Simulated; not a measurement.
# GeSe2: a trial structure relaxed, part 2 of 2

Aim: relax GeSe2 from this start, structure listed in a database for this formula (I-42d, No. 122), and see where it ends.

DFT PBE, scalar-relativistic, plane waves, PAW. Earlier steps stand in the parts before.

## Step 3: Full relaxation

Input file input.yaml:

```yaml
crystal:
  lattice:
    - [-2.9683150457, 2.9683150457, 4.7856540259]
    - [2.9683150457, -2.9683150457, 4.7856540259]
    - [2.9683150457, 2.9683150457, -4.7856540259]
  atoms:
    - { symbol: Ge, position: [0.75, 0.25, 0.5] }
    - { symbol: Ge, position: [0.0, 0.0, 0.0] }
    - { symbol: Se, position: [0.63704322, 0.625, 0.51204322] }
    - { symbol: Se, position: [0.375, 0.88704322, 0.01204322] }
    - { symbol: Se, position: [0.875, 0.36295678, 0.98795678] }
    - { symbol: Se, position: [0.11295678, 0.125, 0.48795678] }
basis:
  ecutwfc: 420
kpoints:
  mp_grid: { grid: [6, 6, 6] }
hamiltonian:
  xc: pbe
scf:
  occupations: { method: gaussian, width: 0.02 }
output:
  forces: true
  stress: true
  eigenvalues: true
relax:
  adjacent_minimum: "off"
  f_tol: 0.01
  max_steps: 80
  cell: { stress_tol: 0.05 }
```

Run with:

```console
$ dft run input.yaml --threads 1 --pin off --max-ram 2560MiB --backend cpu --events-out ev --progress --plain --runs-dir out
```

The log of the run:

```text
Warning: RAYON_NUM_THREADS=1 ignored (pool sized by the plan → 1); use --threads N
Engine: dft, aarch64-unknown-linux-gnu
Pseudopotentials: kind: paw
Pseudopotential: Ge, paw, valence charge 14, recommended cutoff 420 eV (normal), Ge.paw
Pseudopotential: Se, paw, valence charge 16, recommended cutoff 420 eV (normal), Se.paw
Functional definition: PBE
  parameter kappa = 0.804
  parameter beta = 0.06672455060314922
  exchange = pbe_x(kappa = kappa, mu = beta*pi^2/3)
  correlation = pbe_c(beta = beta)
Crystal: 6 atoms, lattice volume = 168.664 Å³
Basis set: ecut = 420 eV, 3283 PW (Γ), exchange–correlation on 90×90×90 points (8 copies of the dense FFT grid, shifted against one another)
Bands: 56, of which v1, the nominal top of the filled ones, is band 46 counted from 1 (45 counted from 0)
Symmetry: 8 space group operations
Space group: I-42d (ITA 122), of the structure as read, at distance tolerance 5.5e-5 Å
k-points: 30 of 216 (time reversal used)
Non-local potential: Ge, projectors of the file, l = 0: 2, l = 1: 2, l = 2: 3, l = 3: 1
Non-local potential: Se, projectors of the file, l = 0: 2, l = 1: 2, l = 2: 3, l = 3: 1
PAW form: soft (Blöchl's): semilocal exchange-correlation on the pseudo side does not see the compensation charge
PAW one-centre angular grid: Ge, 590 points (default); XC on 64 Gauss nodes
PAW one-centre angular grid: Se, 590 points (default); XC on 64 Gauss nodes
Initial density: superposition of atomic densities (neutral atoms: chi_scale 0, normalization atom), corrected by the library's trained network
Initial wavefunctions: pseudopotential atomic-orbital guess
Functional: x = pbe(κ = 0.804, μ = 0.2195149727645171), c = pbe(β = 0.06672455060314922)
SCF iter   1: F=—  HF=-30467.788217 eV  |F-HF|=—  |Δ(HF+E_count)|=         —  Δρ=1.10e-3  dr2=1.90e-3  ethr=1.77e-3  ⟨swp⟩=6.1  Hψ=6237  notcnv=0
preconditioner: auto → Resta (q_TF=auto, 2.466 Å⁻¹)  ε∞=3.5  [insulator: Δε(μ)=1.664 eV  Ē_g=10.268 eV  σ=0.020 eV  W_gap=1.00  n_scr=50 (ndim 8)  ℏωp=16.2 eV  f_vac=0.147  D(μ)=0.00/eV (n_scr^D=0)  ε∞_Penn≈3.5]
SCF iter   2: F=—  HF=-30467.787408 eV  |F-HF|=—  |Δ(HF+E_count)|=   8.09e-4  Δρ=6.87e-4  dr2=5.09e-4  ethr=2.07e-6  ⟨swp⟩=2.0  Hψ=2938  notcnv=0  defer=92
SCF iter   3: F=—  HF=-30467.787595 eV  |F-HF|=—  |Δ(HF+E_count)|=   1.86e-4  Δρ=2.74e-4  dr2=8.92e-5  ethr=5.53e-7  ⟨swp⟩=2.0  Hψ=2368  notcnv=0  defer=92
SCF iter   4: F=—  HF=-30467.787773 eV  |F-HF|=—  |Δ(HF+E_count)|=   1.78e-4  Δρ=8.33e-5  dr2=9.08e-6  ethr=9.69e-8  ⟨swp⟩=2.0  Hψ=2068  notcnv=0  defer=92
SCF iter   5: F=—  HF=-30467.787787 eV  |F-HF|=—  |Δ(HF+E_count)|=   1.44e-5  Δρ=2.93e-5  dr2=1.09e-6  ethr=9.87e-9  ⟨swp⟩=2.0  Hψ=2368  notcnv=0  defer=92
SCF iter   6: F=—  HF=-30467.787787 eV  |F-HF|=—  |Δ(HF+E_count)|=   3.62e-8  Δρ=7.45e-6  dr2=1.08e-7  ethr=1.19e-9  ⟨swp⟩=2.4  Hψ=2826  notcnv=0  defer=92
SCF iter   7: F=-30467.787787 eV  HF=-30467.787787 eV  |F-HF|=1.07e-8  |Δ(HF+E_count)|=   8.38e-8  Δρ=2.46e-6  dr2=1.33e-8  ethr=1.09e-10  ⟨swp⟩=8.9  Hψ=7298  notcnv=0
SCF 1 converged in 7 iterations: F = -30467.787787 eV  dr2 = 1.33e-8
relax step   1: F+E_penalty+E_count = -30467.78778710 eV  Δ(F+E_penalty+E_count) = +0.000e0 eV  max|allowed force component| = 2.934e-1 eV/Å  Δτ_max = 0.0000 Å  P = +2.065 GPa  Ω = 168.664 Å³  (7 SCF iters, dr2 threshold 1.00e-7 eV, accepted)
Crystal: 6 atoms, lattice volume = 176.815 Å³
Basis set: ecut = 420 eV, 3457 PW (Γ), exchange–correlation on 90×90×90 points (8 copies of the dense FFT grid, shifted against one another)
Initial density: handed on by an earlier stage of this run
Initial wavefunctions: those handed on with the density
iter 1 solved again at ethr=1.18e-5 eV; its pass at ethr=3.10e-3 eV (dr2=1.08e-2 eV) is discarded
SCF iter   1: F=—  HF=-30467.832039 eV  |F-HF|=—  |Δ(HF+E_count)|=         —  Δρ=2.02e-3  dr2=1.08e-2  ethr=1.18e-5  ⟨swp⟩=3.1  Hψ=8073  notcnv=0
preconditioner: auto → Resta (q_TF=auto, 2.447 Å⁻¹)  ε∞=3.4  [insulator: Δε(μ)=1.661 eV  Ē_g=10.094 eV  σ=0.020 eV  W_gap=1.00  n_scr=50 (ndim 8)  ℏωp=15.8 eV  f_vac=0.175  D(μ)=0.00/eV (n_scr^D=0)  ε∞_Penn≈3.4]
SCF iter   2: F=—  HF=-30467.829760 eV  |F-HF|=—  |Δ(HF+E_count)|=   2.28e-3  Δρ=1.09e-3  dr2=2.53e-3  ethr=1.18e-5  ⟨swp⟩=2.3  Hψ=2346  notcnv=0
SCF iter   3: F=—  HF=-30467.829474 eV  |F-HF|=—  |Δ(HF+E_count)|=   2.86e-4  Δρ=3.51e-4  dr2=2.56e-4  ethr=2.75e-6  ⟨swp⟩=2.2  Hψ=2713  notcnv=0
SCF iter   4: F=—  HF=-30467.829511 eV  |F-HF|=—  |Δ(HF+E_count)|=   3.64e-5  Δρ=1.21e-4  dr2=3.78e-5  ethr=2.78e-7  ⟨swp⟩=2.0  Hψ=3038  notcnv=0
SCF iter   5: F=—  HF=-30467.829543 eV  |F-HF|=—  |Δ(HF+E_count)|=   3.20e-5  Δρ=4.31e-5  dr2=3.68e-6  ethr=4.11e-8  ⟨swp⟩=2.0  Hψ=2460  notcnv=0
SCF iter   6: F=—  HF=-30467.829551 eV  |F-HF|=—  |Δ(HF+E_count)|=   8.22e-6  Δρ=1.27e-5  dr2=3.35e-7  ethr=6.52e-10  ⟨swp⟩=7.2  Hψ=7642  notcnv=0
SCF iter   7: F=-30467.829552 eV  HF=-30467.829552 eV  |F-HF|=9.02e-8  |Δ(HF+E_count)|=   4.90e-7  Δρ=4.10e-6  dr2=2.62e-8  ethr=3.64e-10  ⟨swp⟩=5.0  Hψ=6972  notcnv=0
SCF 2 converged in 7 iterations: F = -30467.829552 eV  dr2 = 2.62e-8
relax step   2: F+E_penalty+E_count = -30467.82955171 eV  Δ(F+E_penalty+E_count) = -4.176e-2 eV  max|allowed force component| = 3.469e-2 eV/Å  Δτ_max = 0.0192 Å  P = +0.166 GPa  Ω = 176.815 Å³  energy of the carried Pulay correction = -7.810e-4 eV  (7 SCF iters, dr2 threshold 6.00e-7 eV, accepted)
Crystal: 6 atoms, lattice volume = 177.130 Å³
Basis set: ecut = 420 eV, 3441 PW (Γ), exchange–correlation on 90×90×90 points (8 copies of the dense FFT grid, shifted against one another)
iter 1 solved again at ethr=4.82e-8 eV; its pass at ethr=3.10e-3 eV (dr2=4.43e-5 eV) is discarded
SCF iter   1: F=—  HF=-30467.830092 eV  |F-HF|=—  |Δ(HF+E_count)|=         —  Δρ=1.85e-4  dr2=5.55e-5  ethr=4.82e-8  ⟨swp⟩=3.0  Hψ=8052  notcnv=0
preconditioner: auto → Resta (q_TF=auto, 2.446 Å⁻¹)  ε∞=3.5  [insulator: Δε(μ)=1.630 eV  Ē_g=10.076 eV  σ=0.020 eV  W_gap=1.00  n_scr=50 (ndim 8)  ℏωp=15.8 eV  f_vac=0.168  D(μ)=0.00/eV (n_scr^D=0)  ε∞_Penn≈3.5]
SCF iter   2: F=—  HF=-30467.830087 eV  |F-HF|=—  |Δ(HF+E_count)|=   4.87e-6  Δρ=1.04e-4  dr2=1.98e-5  ethr=4.82e-8  ⟨swp⟩=1.0  Hψ=1680  notcnv=0
SCF iter   3: F=—  HF=-30467.830087 eV  |F-HF|=—  |Δ(HF+E_count)|=   4.93e-7  Δρ=1.84e-5  dr2=7.15e-7  ethr=2.15e-8  ⟨swp⟩=2.0  Hψ=2160  notcnv=0
SCF iter   4: F=—  HF=-30467.830087 eV  |F-HF|=—  |Δ(HF+E_count)|=   1.26e-7  Δρ=1.04e-5  dr2=1.70e-7  ethr=1.39e-10  ⟨swp⟩=6.4  Hψ=7669  notcnv=0
SCF iter   5: F=-30467.830087 eV  HF=-30467.830087 eV  |F-HF|=1.81e-8  |Δ(HF+E_count)|=   2.70e-7  Δρ=1.92e-6  dr2=1.27e-8  ethr=1.39e-10  ⟨swp⟩=4.6  Hψ=6079  notcnv=0
SCF 3 converged in 5 iterations: F = -30467.830087 eV  dr2 = 1.27e-8
relax step   3: F+E_penalty+E_count = -30467.83008700 eV  Δ(F+E_penalty+E_count) = -5.353e-4 eV  max|allowed force component| = 3.547e-3 eV/Å  Δτ_max = 0.0015 Å  P = +0.003 GPa  Ω = 177.130 Å³  energy of the carried Pulay correction = -8.104e-4 eV  (5 SCF iters, dr2 threshold 1.28e-7 eV, accepted)
Initial wavefunctions: pseudopotential atomic-orbital guess (no wavefunctions were taken with the density)
iter 1 solved again at ethr=1.76e-7 eV; its pass at ethr=3.10e-3 eV (dr2=1.62e-4 eV) is discarded
SCF iter   1: F=—  HF=-30467.771040 eV  |F-HF|=—  |Δ(HF+E_count)|=         —  Δρ=9.75e-4  dr2=8.25e-5  ethr=1.76e-7  ⟨swp⟩=2.7  Hψ=9856  notcnv=0
preconditioner: auto → Resta (q_TF=auto, 2.446 Å⁻¹)  ε∞=3.5  [insulator: Δε(μ)=1.633 eV  Ē_g=10.082 eV  σ=0.020 eV  W_gap=1.00  n_scr=50 (ndim 8)  ℏωp=15.8 eV  f_vac=0.168  D(μ)=0.00/eV (n_scr^D=0)  ε∞_Penn≈3.5]
SCF iter   2: F=—  HF=-30467.815379 eV  |F-HF|=—  |Δ(HF+E_count)|=   4.43e-2  Δρ=4.90e-4  dr2=1.00e-5  ethr=8.96e-8  ⟨swp⟩=2.2  Hψ=2465  notcnv=0
SCF iter   3: F=—  HF=-30467.828283 eV  |F-HF|=—  |Δ(HF+E_count)|=   1.29e-2  Δρ=2.05e-4  dr2=4.87e-6  ethr=1.09e-8  ⟨swp⟩=3.6  Hψ=3841  notcnv=0
SCF iter   4: F=—  HF=-30467.830867 eV  |F-HF|=—  |Δ(HF+E_count)|=   2.58e-3  Δρ=2.97e-5  dr2=9.09e-7  ethr=5.30e-9  ⟨swp⟩=2.0  Hψ=2160  notcnv=0
SCF iter   5: F=—  HF=-30467.830908 eV  |F-HF|=—  |Δ(HF+E_count)|=   4.04e-5  Δρ=5.86e-6  dr2=1.28e-7  ethr=9.88e-10  ⟨swp⟩=2.0  Hψ=3058  notcnv=0
SCF iter   6: F=—  HF=-30467.830908 eV  |F-HF|=—  |Δ(HF+E_count)|=   4.09e-7  Δρ=2.47e-6  dr2=1.58e-8  ethr=1.39e-10  ⟨swp⟩=2.0  Hψ=2460  notcnv=0
SCF iter   7: F=—  HF=-30467.830908 eV  |F-HF|=—  |Δ(HF+E_count)|=   5.66e-9  Δρ=6.44e-7  dr2=1.09e-9  ethr=1.72e-11  ⟨swp⟩=2.0  Hψ=2460  notcnv=0
SCF iter   8: F=-30467.830908 eV  HF=-30467.830908 eV  |F-HF|=1.46e-11  |Δ(HF+E_count)|=   3.47e-9  Δρ=1.37e-7  dr2=5.98e-11  ethr=1.00e-12  ⟨swp⟩=3.1  Hψ=6709  notcnv=0
SCF 4 converged in 8 iterations: F = -30467.830908 eV  dr2 = 5.98e-11
relax step   4: F+E_penalty+E_count = -30467.83090797 eV  Δ(F+E_penalty+E_count) = -8.210e-4 eV  max|allowed force component| = 3.667e-3 eV/Å  Δτ_max = 0.0000 Å  P = +0.003 GPa  Ω = 177.130 Å³  stress off target by 4.33e-2 GPa  SCF on the basis re-selected at this cell (its energy is not comparable with the rows above)  (8 SCF iters)
basis re-selected at this cell: Δ(F+E_penalty+E_count) = -8.210e-4 eV, ΔP = +0.001 GPa vs the last step (what re-selecting the basis moved, of the pressure what is left beyond the Pulay correction that the steps carried, after the strain that the cell walked since its last selection, with what the two solves' SCF thresholds leave and, on support functions, any second-order correction that the steps lacked; it is no measure of the basis error at this ecutwfc). This SCF's stress stands 4.33e-2 GPa from its target on what of the cell is left free (relax.cell.stress_tol is 5.00e-2 GPa) and its largest allowed force component is 3.67e-3 eV/Å (relax.f_tol is 1.00e-2 eV/Å): within both
SCF converged after 8 iterations
Free energy (F): -30467.830908 eV
Harris-Foulkes:  -30467.830908 eV  (|F-HF|=1.46e-11)
Internal energy: -30467.830908 eV  (E = F + TS)
E sigma→0 (E₀):  -30467.830908 eV
Fermi energy:    5.747472 eV
--- Per-component energies (eV) ---
  E_band       = -2084.916023
  E_kinetic    = 691.039142
  E_local      = -16722.098697  (includes V_loc(G=0)·N_el)
  E_nonlocal   = -1543.208067
  E_hartree    = 7880.151313
  E_xc         = -564.677382
  E_vxc        = -517.339733  (∫ρ·V_xc dr)
  E_paw        = -11687.060755  (= ΣΔE_a)
  E_vpaw       = 246.391146  (= ΣTr[D̂ρ^β])
  E_aug_tail   = -0.001684  (compensation charges beyond the density's cutoff)
  E_ewald      = -8521.974778
  E_smearing   = -0.000000  (= −TS)
  E_closure    = -0.000000  (closes the sum)
  Σ components = -30467.830908   (vs F -30467.830908, Δ=0.00e0)
--- Forces (eV/Å), atoms counted from 1 ---
  atom   1  Ge     0.00000000    -0.00000000     0.00000000
  atom   2  Ge     0.00000000     0.00000000     0.00000000
  atom   3  Se     0.00000000     0.00366682    -0.00000000
  atom   4  Se     0.00366682     0.00000000     0.00000000
  atom   5  Se    -0.00366682     0.00000000     0.00000000
  atom   6  Se     0.00000000    -0.00366682     0.00000000
  max |Σ_I F_I| component: 3.34e-17 eV/Å
--- Stress (GPa, compression-positive) ---
        0.026838       0.000000      -0.000000
        0.000000       0.026838      -0.000000
        0.000000      -0.000000      -0.043317
  P = ⅓ Tr σ = 0.0035 GPa (0.035 kbar)
--- Band table (eV; the first three rows and the last of 30) ---
  k-point 0: bands = ["-42.0951", "-42.0950", "-42.0950", "-42.0948", "-42.0943", "-42.0941", "-42.0940", "-42.0940", "-41.9444", "-41.9442", "-41.9442", "-41.9442", "-41.8886", "-41.8886", "-41.8885", "-41.8885", "-41.8574", "-41.8573", "-41.8573", "-41.8573", "-19.7151", "-19.7073", "-19.7073", "-19.7048", "-19.6960", "-19.6960", "-19.6783", "-19.6766", "-19.6749", "-19.6723", "-8.9028", "-7.1340", "-7.1340", "-6.7902", "-3.9111", "-0.8700", "0.6640", "0.6640", "1.4882", "1.8647", "3.2610", "3.2610", "3.3298", "4.5885", "4.5885", "4.9330", "6.6066", "7.4167", "7.7196", "9.3035", "9.3035", "9.8674", "11.4927", "11.6850", "11.6850", "12.7278"]
  k-point 1: bands = ["-42.0951", "-42.0950", "-42.0950", "-42.0948", "-42.0943", "-42.0940", "-42.0940", "-42.0940", "-41.9444", "-41.9442", "-41.9442", "-41.9442", "-41.8886", "-41.8886", "-41.8885", "-41.8885", "-41.8574", "-41.8574", "-41.8573", "-41.8573", "-19.7148", "-19.7084", "-19.7065", "-19.7039", "-19.6967", "-19.6966", "-19.6780", "-19.6761", "-19.6751", "-19.6725", "-8.7938", "-7.2892", "-7.1628", "-6.8451", "-3.7125", "-1.1794", "0.7612", "0.9525", "1.6680", "1.7827", "3.2762", "3.2850", "3.5287", "4.1384", "4.5153", "4.6681", "7.0368", "7.4715", "8.1502", "9.1284", "9.4227", "9.9289", "10.9996", "11.2230", "12.3479", "12.4677"]
  k-point 2: bands = ["-42.0951", "-42.0950", "-42.0949", "-42.0948", "-42.0942", "-42.0941", "-42.0940", "-42.0940", "-41.9443", "-41.9442", "-41.9442", "-41.9442", "-41.8886", "-41.8886", "-41.8886", "-41.8885", "-41.8574", "-41.8574", "-41.8573", "-41.8573", "-19.7138", "-19.7103", "-19.7044", "-19.7022", "-19.6986", "-19.6982", "-19.6774", "-19.6757", "-19.6751", "-19.6730", "-8.4926", "-7.6445", "-7.1979", "-6.9985", "-3.2145", "-1.8296", "1.1102", "1.3782", "1.6001", "2.0501", "2.8445", "3.3258", "3.9516", "4.1488", "4.4096", "4.5191", "7.0411", "7.2041", "8.5958", "9.1527", "9.4332", "9.7957", "10.1664", "11.3695", "12.1295", "12.4700"]
  k-point 29: bands = ["-42.0950", "-42.0950", "-42.0949", "-42.0949", "-42.0941", "-42.0941", "-42.0940", "-42.0940", "-41.9443", "-41.9443", "-41.9442", "-41.9442", "-41.8886", "-41.8886", "-41.8885", "-41.8885", "-41.8573", "-41.8573", "-41.8573", "-41.8573", "-19.7099", "-19.7099", "-19.7086", "-19.7086", "-19.6947", "-19.6947", "-19.6771", "-19.6771", "-19.6740", "-19.6740", "-8.0742", "-8.0742", "-7.1852", "-7.1852", "-2.4471", "-2.4471", "1.3713", "1.3713", "2.8005", "2.8005", "2.9273", "2.9273", "3.1703", "3.1703", "4.5642", "4.5642", "6.5621", "6.5621", "7.9691", "7.9691", "9.4842", "9.4842", "11.5715", "11.5715", "11.7269", "11.7269"]
--- Relaxed structure (3 steps of the walk, 3 accepted, 1 SCFs on fresh bases) ---
  F+E_penalty+E_count = -30467.83090797 eV   max|allowed force component| = 3.667e-3 eV/Å   (the final SCF, on the basis selected at the relaxed cell)
  cell:  # Å, volume = 177.1298 Å³
    - [-3.021212364452881, 3.021212364452881, 4.8514232636620696]
    - [3.021212364452881, -3.021212364452881, 4.8514232636620696]
    - [3.021212364452881, 3.021212364452881, -4.8514232636620696]
  atoms:
    - { symbol: Ge, position: [0.7499999999999999, 0.24999999999999992, 0.4999999999999999] }
    - { symbol: Ge, position: [-1.2175281888806195e-20, 6.087640944404207e-21, -6.087640944401978e-21] }
    - { symbol: Se, position: [0.6400251664834926, 0.625, 0.5150251664834926] }
    - { symbol: Se, position: [0.37500000000000006, 0.8900251664834926, 0.015025166483492614] }
    - { symbol: Se, position: [0.875, 0.3599748335165073, 0.9849748335165073] }
    - { symbol: Se, position: [0.10997483351650737, 0.125, 0.4849748335165073] }
```

It took 2.1 min on 1 thread of Arm Neoverse V1, shared host; peak memory 0.53 GiB.

Relaxation path:

```
step  energy from step 1 (eV/cell)  largest force component (eV/Å)  pressure (GPa)  volume (Å³)
   1                        0.0000                          0.2934            2.07       168.66
   2                       -0.0418                          0.0347            0.17       176.82
   3                       -0.0423                          0.0035            0.00       177.13
   4                       -0.0431                          0.0037            0.00       177.13
```

Step 1 is the start. Step 4 repeats the geometry before it on a plane-wave basis chosen anew for that cell, so its energy need not be comparable with the rows above.

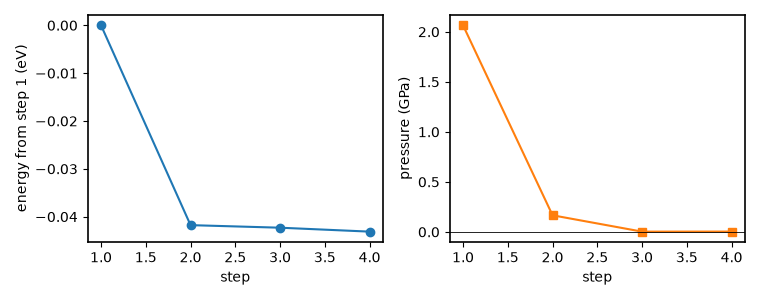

Energy and pressure along the relaxation.

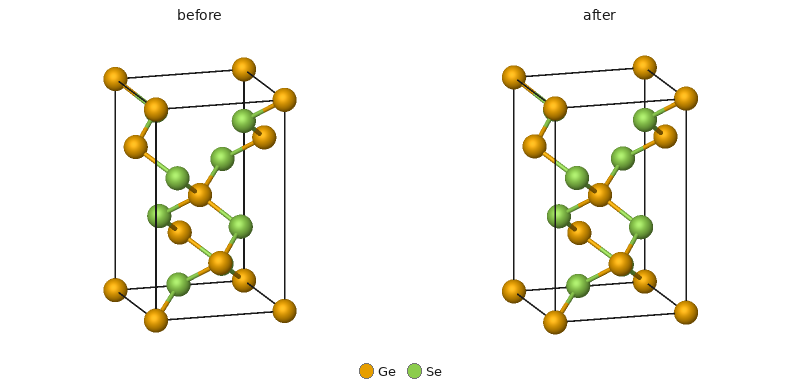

The structure before (left) and after (right) the relaxation, drawn at the same scale.

Lengths and angles in the start's conventional setting:

|  | before | after | change |
| --- | --- | --- | --- |
| a (Å) | 5.937 | 6.042 | +1.8 % |
| b (Å) | 5.937 | 6.042 | +1.8 % |
| c (Å) | 9.571 | 9.703 | +1.4 % |
| volume (Å³/atom) | 28.11 | 29.52 | +5.0 % |
| shortest distance (Å) | 2.373 | 2.402 | +1.2 % |
| space group (0.01 Å) | I-42d | I-42d | same |

The run keeps the 8 symmetry operations of the start, so it could not have lowered the symmetry.

## Step 4: Variant: occupations.method methfessel_paxton, occupations.width 0.025, mixing.algorithm msr1, mixing.beta 0.7, mixing.ndim 4

Input file input.yaml:

```yaml
crystal:
  lattice:
    - [-3.0212123645, 3.0212123645, 4.8514232637]
    - [3.0212123645, -3.0212123645, 4.8514232637]
    - [3.0212123645, 3.0212123645, -4.8514232637]
  atoms:
    - { symbol: Ge, position: [0.75, 0.25, 0.5] }
    - { symbol: Ge, position: [0.0, 0.0, 0.0] }
    - { symbol: Se, position: [0.6400251665, 0.625, 0.5150251665] }
    - { symbol: Se, position: [0.375, 0.8900251665, 0.0150251665] }
    - { symbol: Se, position: [0.875, 0.3599748335, 0.9849748335] }
    - { symbol: Se, position: [0.1099748335, 0.125, 0.4849748335] }
basis:
  ecutwfc: 420
kpoints:
  mp_grid: { grid: [6, 6, 6] }
hamiltonian:
  xc: pbe
scf:
  occupations: { method: methfessel_paxton, width: 0.025 }
  mixing: { algorithm: msr1, beta: 0.7, ndim: 4 }
output:
  forces: true
  eigenvalues: true
  stress: true
```

Run with:

```console
$ dft run input.yaml --threads 1 --pin off --max-ram 2560MiB --backend cpu --events-out ev --progress --plain --runs-dir out
```

The log of the run, shortened:

```text
Warning: RAYON_NUM_THREADS=1 ignored (pool sized by the plan → 1); use --threads N
[...]
Pseudopotentials: kind: paw
Pseudopotential: Ge, paw, valence charge 14, recommended cutoff 420 eV (normal), Ge.paw
Pseudopotential: Se, paw, valence charge 16, recommended cutoff 420 eV (normal), Se.paw
Functional definition: PBE
[...]
Crystal: 6 atoms, lattice volume = 177.130 Å³
Basis set: ecut = 420 eV, 3441 PW (Γ), exchange–correlation on 90×90×90 points (8 copies of the dense FFT grid, shifted against one another)
Bands: 56, of which v1, the nominal top of the filled ones, is band 46 counted from 1 (45 counted from 0)
Symmetry: 8 space group operations
Space group: I-42d (ITA 122), of the structure as read, at distance tolerance 5.6e-5 Å
k-points: 30 of 216 (time reversal used)
[...]
Free energy (F): -30467.830908 eV
[...]
E sigma→0 (E₀):  -30467.830908 eV
Fermi energy:    5.747454 eV
Step filling:    the computed levels leave a gap of 1.6291 eV = 65.2 smearing widths at the electron count; against every level under it full and every level over it empty, smearing changes F+E_penalty+E_count by +0.00e0 meV and its σ→0 estimate by +0.00e0 meV
[...]
--- Forces (eV/Å), atoms counted from 1 ---
  atom   1  Ge     0.00000000     0.00000000    -0.00000000
  atom   2  Ge    -0.00000000     0.00000000    -0.00000000
  atom   3  Se    -0.00000000     0.00366159    -0.00000000
  atom   4  Se     0.00366159     0.00000000    -0.00000000
  atom   5  Se    -0.00366159    -0.00000000    -0.00000000
  atom   6  Se     0.00000000    -0.00366159     0.00000000
[...]
--- Stress (GPa, compression-positive) ---
        0.026795      -0.000000      -0.000000
        0.000000       0.026795       0.000000
       -0.000000       0.000000      -0.043314
  P = ⅓ Tr σ = 0.0034 GPa (0.034 kbar)
--- Band table (eV; the first three rows and the last of 30) ---
[...]
```

It took 23 s on 1 thread of Arm Neoverse V1, shared host; peak memory 0.5 GiB.

```tsv
run	ending	energy change	pressure (GPa)	gap (eV)	force (eV/Å)	cycles	time
step 3	converged	0	0.0	1.63	0.00	-	2.1 min
variant	converged	0.0 meV/atom (σ→0)	0.0	1.63	0.00	7	23 s
```

The changed input (smearing and mixing) leaves the energy the same to the digits printed.

## Step 5: Results

What follows sums up all 2 parts. Changes of volume or cell count from the first structure of part 1.

Formation energies count from the elements, computed with the same settings in runs not shown here.

```
                          quantity                                                                      value
               cell (conventional)  a = 6.042 Å, b = 6.042 Å, c = 9.703 Å, α = 90.00°, β = 90.00°, γ = 90.00°
                       space group                                                            I-42d (No. 122)
                            volume                                                              29.52 Å³/atom
                   gap on the mesh                                                                    1.63 eV
formation energy from the elements                                                             -0.259 eV/atom
```

The space group stayed I-42d, and from the first guess the volume went from 28.11 to 29.52 Å³/atom. With -0.26 eV/atom it lies under the elements, which doesn't yet make it stable against other compounds of them.

The gaps are Kohn-Sham values of a semilocal functional, not quasiparticle or optical gaps. Such gaps usually fall short of the measured ones.
